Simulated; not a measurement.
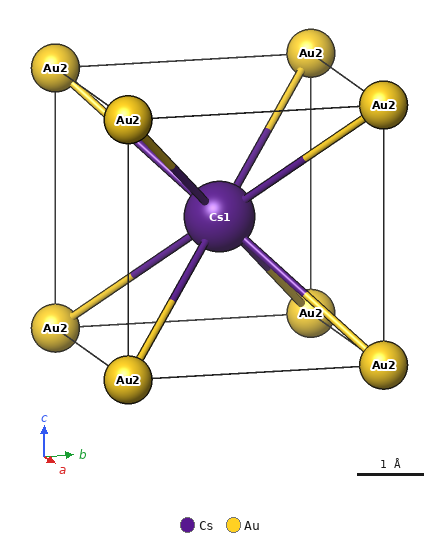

Fig. 1: The input geometry (ball-and-stick view of the cell of the calculation, seen slightly off an axis; atoms are numbered from 1 in the order of the input). An atom can appear more than once, as a periodic image. Near neighbours in the periodic cell (some may lie outside the picture): Cs has 8 Au at 3.52 Å; Au has 8 Cs at 3.52 Å.

Single-point calculation of CsAu

CsAu (Pm-3m, 2 atoms in the cell), computed with DFT, LDA, all-electron LAPW, scalar-relativistic; levels at fixed fractional wave vectors of a strained or displaced cell, no spin polarisation.

The structure derives from an entry of the Crystallography Open Database. It belongs to a series of runs on one base structure; here: all lengths changed by +0.5 %. Figures and captions count atoms from 1; the log counts them from 0 in places.

## Input
```yaml
crystal:
  lattice:
    - [4.06673229293, 0.0, 0.0]
    - [0.0, 4.06673229293, 0.0]
    - [0.0, 0.0, 4.06673229293]
  atoms:
    - { symbol: Cs, position: [0.5, 0.5, 0.5] }
    - { symbol: Au, position: [0.0, 0.0, 0.0] }
kpoints:
  mp_grid: { grid: [6, 6, 6] }
scf:
  occupations: { method: fixed }
  convergence: { dr2_threshold: 1.0e-10 }
hamiltonian:
  xc: lda
  pseudopotentials: { kind: all_electron, lapw: { basis_error: 0.0005 } }
output:
  forces: true
  stress: true
  eigenstates:
    kpoints:
      - [0.0, 0.0, 0.0]
      - [0.0, 0.0, 0.5]
      - [0.0, 0.5, 0.0]
      - [0.5, 0.0, 0.0]
      - [0.5, 0.5, 0.5]
      - [-0.5, -0.5, 0.0]
      - [-0.5, 0.0, -0.5]
      - [0.0, -0.5, -0.5]
  eigenvalues: true
```

Launched with:
```bash
dft run input.yaml --threads 1 --pin off --max-ram 3072MiB --backend cpu --events-out ev --progress --plain --runs-dir out
```

## The program's output
```
LAPW: plane waves up to 6.250 Å⁻¹, error target 5.0e-4 eV per atom; small_component_spin mean_spin; Cs in spheres of 1.670 Å, 27 of its electrons in bands, Dirac shells []; Au in spheres of 1.852 Å, 33 of its electrons in bands, Dirac shells [] (how accurate: hamiltonian.pseudopotentials.lapw.basis_error, Limitations)
Engine: dft, aarch64-unknown-linux-gnu
Pseudopotentials: kind: all_electron
Pseudopotential: Cs, LAPW, valence charge 27, lapw/all_electron/scalar/gaussian/Cs, Koelling and Harmon's equation, gaussian nucleus
Pseudopotential: Au, LAPW, valence charge 33, lapw/all_electron/scalar/gaussian/Au, Koelling and Harmon's equation, gaussian nucleus
Functional definition: SPW92
  exchange = slater_x
  correlation = pw_c
davidson cushion auto → on  (no smearing: the cushion is to keep the highest requested band from converging to the state above it; pin scf.eigensolver.cushion to override)
Crystal: 2 atoms, lattice volume = 67.257 Å³
Basis set: ecut = 148.81866844395822 eV, 257 PW (Γ), exchange–correlation at level 2
Bands: 36, of which v1, the nominal top of the filled ones, is band 30 counted from 1 (29 counted from 0)
Symmetry: 48 space group operations
Space group: Pm-3m (ITA 221), of the structure as read, at distance tolerance 4.1e-5 Å
k-points: 20 of 216
Non-local potential: Cs, projectors of the file, none
Non-local potential: Au, projectors of the file, none
Initial density: superposition of atomic densities (chi_scale 0.1, normalization cell, long waves kept (reshape's long-wave potential 0.00 eV rms))
Initial wavefunctions: plane waves of lowest kinetic energy (no species holds an atomic orbital)
Functional: x = slater, c = lda
iter 1 solved again at ethr=1.35e-4 eV; its pass at ethr=1.00e-1 eV (dr2=8.08e-2 eV) is discarded
SCF iter   1: F=—  HF=-728661.054143 eV  |F-HF|=—  |Δ(HF+E_count)|=         —  Δρ=6.34e-3  dr2=8.06e-2  ethr=1.35e-4  ⟨swp⟩=3.0  Hψ=4557  notcnv=0
preconditioner: auto → Resta (q_TF=auto, 2.677 Å⁻¹)  ε∞=4.3  [insulator: Δε(μ)=0.738 eV  Ē_g=11.161 eV  n_scr=26 (ndim 8)  ℏωp=20.2 eV  f_vac=0.079  ε∞_Penn≈4.3]
SCF iter   2: F=—  HF=-728660.975503 eV  |F-HF|=—  |Δ(HF+E_count)|=   7.86e-2  Δρ=6.81e-3  dr2=9.49e-2  ethr=1.34e-4  ⟨swp⟩=2.3  Hψ=2484  notcnv=0
SCF iter   3: F=—  HF=-728660.917227 eV  |F-HF|=—  |Δ(HF+E_count)|=   5.83e-2  Δρ=4.34e-3  dr2=4.08e-2  ethr=1.34e-4  ⟨swp⟩=2.1  Hψ=2480  notcnv=0
SCF iter   4: F=—  HF=-728660.906308 eV  |F-HF|=—  |Δ(HF+E_count)|=   1.09e-2  Δρ=2.12e-3  dr2=1.04e-2  ethr=6.79e-5  ⟨swp⟩=2.0  Hψ=2339  notcnv=0
iter 5 solved again at ethr=1.24e-6 eV; its pass at ethr=1.74e-5 eV (dr2=7.45e-4 eV) is discarded
SCF iter   5: F=—  HF=-728660.905078 eV  |F-HF|=—  |Δ(HF+E_count)|=   1.23e-3  Δρ=5.78e-4  dr2=7.45e-4  ethr=1.24e-6  ⟨swp⟩=2.0  Hψ=4084  notcnv=0
SCF iter   6: F=—  HF=-728660.904538 eV  |F-HF|=—  |Δ(HF+E_count)|=   5.41e-4  Δρ=1.38e-4  dr2=1.81e-5  ethr=1.24e-6  ⟨swp⟩=2.0  Hψ=2480  notcnv=0
SCF iter   7: F=—  HF=-728660.904539 eV  |F-HF|=—  |Δ(HF+E_count)|=   1.49e-6  Δρ=5.41e-5  dr2=2.60e-6  ethr=3.01e-8  ⟨swp⟩=2.1  Hψ=2485  notcnv=0
SCF iter   8: F=—  HF=-728660.904539 eV  |F-HF|=—  |Δ(HF+E_count)|=   1.67e-7  Δρ=1.98e-5  dr2=3.04e-7  ethr=4.33e-9  ⟨swp⟩=2.1  Hψ=2485  notcnv=0
SCF iter   9: F=—  HF=-728660.904539 eV  |F-HF|=—  |Δ(HF+E_count)|=   1.54e-7  Δρ=4.10e-6  dr2=1.25e-8  ethr=5.06e-10  ⟨swp⟩=2.9  Hψ=2519  notcnv=0
SCF iter  10: F=—  HF=-728660.904539 eV  |F-HF|=—  |Δ(HF+E_count)|=   6.29e-9  Δρ=1.30e-6  dr2=1.21e-9  ethr=2.08e-11  ⟨swp⟩=3.0  Hψ=2561  notcnv=0
SCF iter  11: F=—  HF=-728660.904539 eV  |F-HF|=—  |Δ(HF+E_count)|=  5.82e-10  Δρ=2.29e-7  dr2=5.00e-11  ethr=5.84e-12 (applied; sched 2.02e-12)  ⟨swp⟩=3.0  Hψ=2548  notcnv=0
SCF iter  12: F=-728660.904539 eV  HF=-728660.904539 eV  |F-HF|=3.49e-10  |Δ(HF+E_count)|=   1.05e-9  Δρ=4.89e-8  dr2=2.44e-12  ethr=5.57e-12 (applied; sched 1.00e-12)  ⟨swp⟩=2.0  Hψ=2480  notcnv=0
SCF 1 converged in 12 iterations: F = -728660.904539 eV  dr2 = 2.44e-12
```

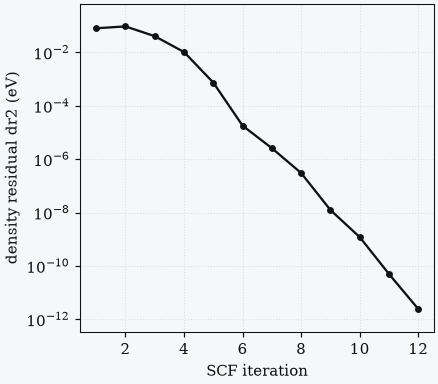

Fig. 2: Convergence of the self-consistent field: density residual dr2 against the SCF iteration. The residual falls almost steadily, with no more than small rises.

```
NSCF: frozen V_eff on 8 k-points
SCF converged after 12 iterations
Free energy (F): -728660.904539 eV
Harris-Foulkes:  -728660.904539 eV  (|F-HF|=3.49e-10)
Internal energy: -728660.904539 eV  (E = F + TS)
E sigma→0 (E₀):  -728660.904539 eV
Fermi energy:    11.457310 eV
--- Per-component energies (eV) ---
  E_band       = -3093.614629
  E_kinetic    = 814051.530156
  E_xc         = -14701.649185
  E_electrostatic = -1528010.785510  (all electrons and nuclei)
  E_smearing   = -0.000000  (= −TS)
  E_closure    = 0.000000  (closes the sum)
  E_atoms      = -728655.065335  (free atoms, spherical and without spin; not in F)
  Σ components = -728660.904539   (vs F -728660.904539, Δ=0.00e0)
  Basis errors (estimates in eV, not in F): energy 1.3e-4 per atom: plane waves 1.1e-4 (5.8e-5 summed), levels above the bands 0.0e0, relativity 1.5e-9, radial functions 1.8e-5, core shells 2.7e-9; eigenvalues (radial functions only) 3.7e-6; not estimated: angular momenta, meshes, grids; target (lapw.basis_error) 5.0e-4; muffin-tin radii Cs 1.670 Å, Au 1.852 Å
--- Forces (eV/Å), atoms counted from 1 ---
  atom   1  Cs    -0.00000000     0.00000000    -0.00000000
  atom   2  Au     0.00000000     0.00000000     0.00000000
  max |Σ_I F_I| component: 9.01e-31 eV/Å
--- Stress (GPa, compression-positive) ---
       -0.303385       0.000000       0.000000
        0.000000      -0.303385       0.000000
        0.000000       0.000000      -0.303385
  P = ⅓ Tr σ = -0.3034 GPa (-3.034 kbar)
--- Band table (eV; the first three rows and the last of 20) ---
  k-point 0: bands = ["-202.4678", "-143.2487", "-143.2487", "-143.2487", "-92.5365", "-65.6516", "-65.6516", "-65.6516", "-65.6505", "-65.6505", "-65.6505", "-65.6492", "-57.1063", "-57.1063", "-57.1028", "-57.1028", "-57.1028", "-43.8623", "-43.8623", "-43.8623", "-9.9705", "3.6478", "3.6478", "3.6478", "7.9772", "8.5131", "8.5131", "9.0884", "9.0884", "9.0884", "15.4319", "15.4319", "18.3356", "18.3356", "18.3356", "20.3480"]
  k-point 1: bands = ["-202.4678", "-143.2487", "-143.2487", "-143.2487", "-92.5365", "-65.6516", "-65.6516", "-65.6516", "-65.6505", "-65.6505", "-65.6505", "-65.6492", "-57.1063", "-57.1063", "-57.1028", "-57.1028", "-57.1028", "-43.8625", "-43.8622", "-43.8622", "-9.9469", "3.2575", "3.6618", "3.6618", "8.4840", "8.5477", "8.6764", "9.0988", "9.1052", "9.1052", "15.2626", "15.3894", "17.4272", "17.4272", "17.6280", "20.2759"]
  k-point 2: bands = ["-202.4678", "-143.2487", "-143.2487", "-143.2487", "-92.5365", "-65.6516", "-65.6516", "-65.6516", "-65.6505", "-65.6505", "-65.6505", "-65.6492", "-57.1063", "-57.1062", "-57.1028", "-57.1028", "-57.1028", "-43.8630", "-43.8622", "-43.8622", "-9.8988", "2.6291", "3.6897", "3.6897", "8.6190", "8.9816", "9.1198", "9.1459", "9.1459", "9.6248", "13.5816", "15.2972", "16.3326", "16.3326", "18.9099", "20.1346"]
  k-point 19: bands = ["-202.4678", "-143.2487", "-143.2487", "-143.2487", "-92.5364", "-65.6516", "-65.6516", "-65.6516", "-65.6505", "-65.6505", "-65.6505", "-65.6492", "-57.1061", "-57.1061", "-57.1028", "-57.1028", "-57.1028", "-43.8631", "-43.8631", "-43.8631", "-9.7078", "2.8411", "2.8411", "2.8411", "9.2238", "9.2238", "9.2238", "9.3970", "9.3970", "11.4573", "12.6165", "12.6165", "12.6165", "21.2635", "21.2635", "21.2635"]
```

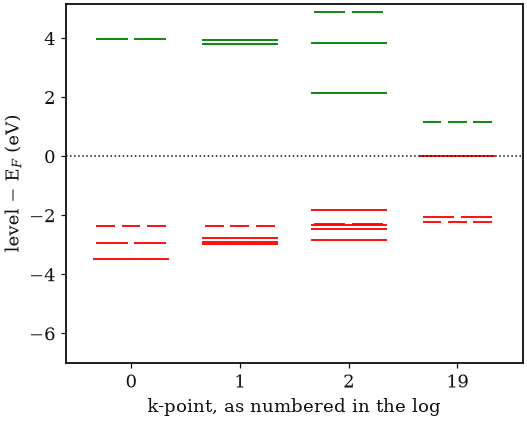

Fig. 3: Kohn–Sham levels near the Fermi level (dotted) at the few k-points that the log prints; levels within 0.02 eV of each other stand side by side. Among these points the highest filled and lowest empty levels are 1.16 eV apart; the gap on the full mesh, 0.71 eV, has an edge at a point that isn't printed.

## Summary

```csv
quantity,value
outcome,converged
space group (tolerance 0.01 Å),Pm-3m (221)
electrons in bands (core shells apart),60
free energy,−728660.9045 eV
Fermi energy,11.457 eV
gap on the k-point mesh,0.71 eV
pressure,−0.30 GPa
largest force (length of the vector),under 0.001 eV/Å
hardware,"1 thread of Arm Neoverse V2, 24 GiB of memory available, shared host"
wall time,9.9 s
peak memory,0.28 GiB
```

## Remarks

Spin–orbit coupling is left out, which matters for Au.
